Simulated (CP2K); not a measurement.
## Energy of Li along an even scaling of the cell

System: Li (2 atoms in the cell).
Method: Kohn-Sham DFT of a periodic cell, PBE, GTH-PBE with UZH-TZVP basis, no spin polarisation (CP2K 2026.2).

The 6 runs differ only in the geometry, by an even scaling of the cell at fixed fractional positions. The structure derives from an entry of the Crystallography Open Database.

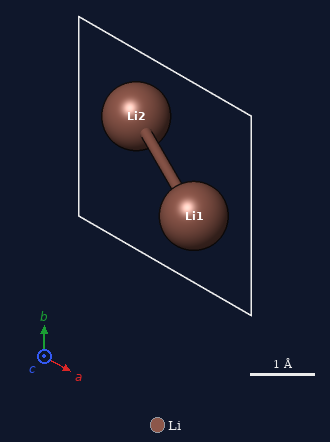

Figure 1. The structure of run 4 (ball-and-stick view of the cell of the calculation, along the c axis; atoms are numbered from 1 in the order of the input).

### Input of run 4
```
&GLOBAL
  PROJECT li_eos
  RUN_TYPE ENERGY_FORCE
  PRINT_LEVEL LOW
&END GLOBAL
&FORCE_EVAL
  METHOD QS
  STRESS_TENSOR ANALYTICAL
  &DFT
    BASIS_SET_FILE_NAME BASIS_MOLOPT_UZH
    POTENTIAL_FILE_NAME POTENTIAL_UZH
    WFN_RESTART_FILE_NAME previous-RESTART.kp
    &MGRID
      CUTOFF 450
      REL_CUTOFF 60
      NGRIDS 4
    &END MGRID
    &QS
      METHOD GPW
      EPS_DEFAULT 1.0E-10
    &END QS
    &KPOINTS
      SCHEME MONKHORST-PACK 10 10 5
      GAMMA_CENTERED T
      SYMMETRY T
      SYMMETRY_BACKEND SPGLIB
    &END KPOINTS
    &SCF
      SCF_GUESS RESTART
      EPS_SCF 1.0E-6
      MAX_SCF 100
      ADDED_MOS 10
      CHOLESKY OFF
      EPS_EIGVAL 1.0E-7
      &DIAGONALIZATION ON
        ALGORITHM STANDARD
      &END DIAGONALIZATION
      &MIXING ON
        METHOD BROYDEN_MIXING
        ALPHA 0.4
        BETA 1.5
        NBUFFER 8
      &END MIXING
      &SMEAR ON
        METHOD FERMI_DIRAC
        ELECTRONIC_TEMPERATURE [K] 580.226
      &END SMEAR
    &END SCF
    &XC
      &XC_FUNCTIONAL PBE
      &END XC_FUNCTIONAL
    &END XC
    &PRINT
      &KPOINTS ON
      &END KPOINTS
      &MULLIKEN ON
      &END MULLIKEN
      &MO ON
        ENERGIES T
        OCCUPATION_NUMBERS T
        &EACH
          QS_SCF 0
        &END EACH
        ADD_LAST NUMERIC
      &END MO
    &END PRINT
  &END DFT
  &SUBSYS
    &CELL
      A 3.1316032494 0.0000000000 0.0000000000
      B -1.5658016247 2.7120479686 0.0000000000
      C 0.0000000000 0.0000000000 5.1267294598
      PERIODIC XYZ
    &END CELL
    &COORD
      SCALED
      Li  0.6666666667 0.3333333333 0.7500000000
      Li  0.3333333333 0.6666666667 0.2500000000
    &END COORD
    &KIND Li
      BASIS_SET TZVP-MOLOPT-PBE-GTH-q3
      POTENTIAL GTH-PBE-q3
    &END KIND
    &PRINT
      &ATOMIC_COORDINATES ON
      &END ATOMIC_COORDINATES
      &CELL ON
      &END CELL
    &END PRINT
  &END SUBSYS
  &PRINT
    &FORCES ON
    &END FORCES
    &STRESS_TENSOR ON
    &END STRESS_TENSOR
  &END PRINT
&END FORCE_EVAL
```

Command:
```bash
OMP_NUM_THREADS=1 cp2k.psmp -i li_eos.inp -o li_eos.out
```

Lattice vectors (Å) and fractional positions of run 4:
```
   3.131603    0.000000    0.000000
  -1.565802    2.712048    0.000000
   0.000000    0.000000    5.126729
Li  0.666667  0.333333  0.750000
Li  0.333333  0.666667  0.250000
```

Run 2 differs from it as follows:
```diff
-      A 3.1316032494 0.0000000000 0.0000000000
-      B -1.5658016247 2.7120479686 0.0000000000
-      C 0.0000000000 0.0000000000 5.1267294598
+      A 3.0689543053 0.0000000000 0.0000000000
+      B -1.5344771526 2.6577923915 0.0000000000
+      C 0.0000000000 0.0000000000 5.0241672378
```

### Results, with one run withheld

```tsv
run	volume per atom (Å³)	free energy per atom, from the lowest run given (meV)	pressure (GPa)
1	20.063	0.00	0.17
2	20.490	?	?
3	20.917	0.67	−0.39
4	21.771	4.05	−0.86
5	22.198	6.62	−1.07
6	22.625	9.71	−1.25
```

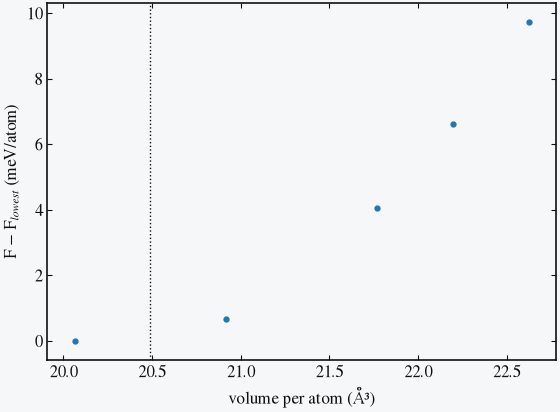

Figure 2. Free energy per atom of the runs given; the dotted line marks run 2.

Fit the runs given and predict run 2.

A cubic polynomial in V^(−2/3) (the Birch–Murnaghan form), fitted to the 5 runs given, misses them by under 0.01 meV per atom. With x = V^(−2/3) − 0.12941 Å⁻², it reads F = 2.6255 − 1104.9 x + 1.1316e+05 x² − 3.4992e+05 x³ (meV per atom). At run 2 it gives −0.03 meV per atom, and the run itself gives −0.03. The slope of the fit gives a pressure −dF/dV of −0.13 GPa there, and the run prints −0.13 GPa. The fit has its minimum at 20.294 Å³ per atom, where V d²F/dV² gives 13.7 GPa. Cell shape and fractional positions are held, so this is the stiffness under even scaling; the relaxed bulk modulus wasn't computed.

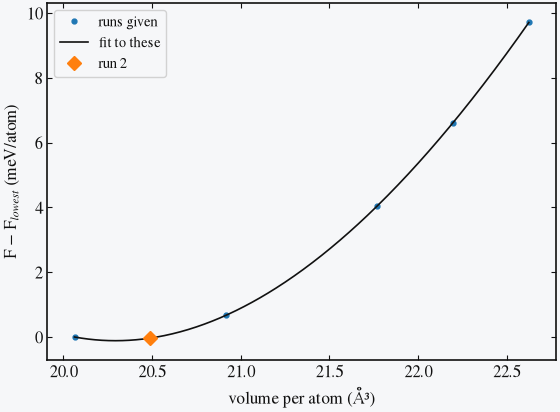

Figure 3. The fit and the withheld run.

### Some lines of the output (run 2)
```
[...]
 CELL| Volume [angstrom^3]:                                            40.980341
 CELL_REF| Volume [angstrom^3]:                                        40.980341
                        Smear method:                                FERMI_DIRAC
  Step     Update method      Time    Convergence         Total energy    Change
  Fermi energy:                                                 0.01105032846767
  Total energy:                                               -14.94422054413206
  Total energy (extrapolated to T->0):                        -14.94408882140913
 MO| E(Fermi):            0.011050 a.u.          0.300695 eV
```

Cost: 6 timed runs behind this (PBE single point; inputs of 2 atoms) took 12 to 16 s of wall time each (median 14 s), on one thread of Arm Neoverse V1. The hosts were shared, so the times are rough.
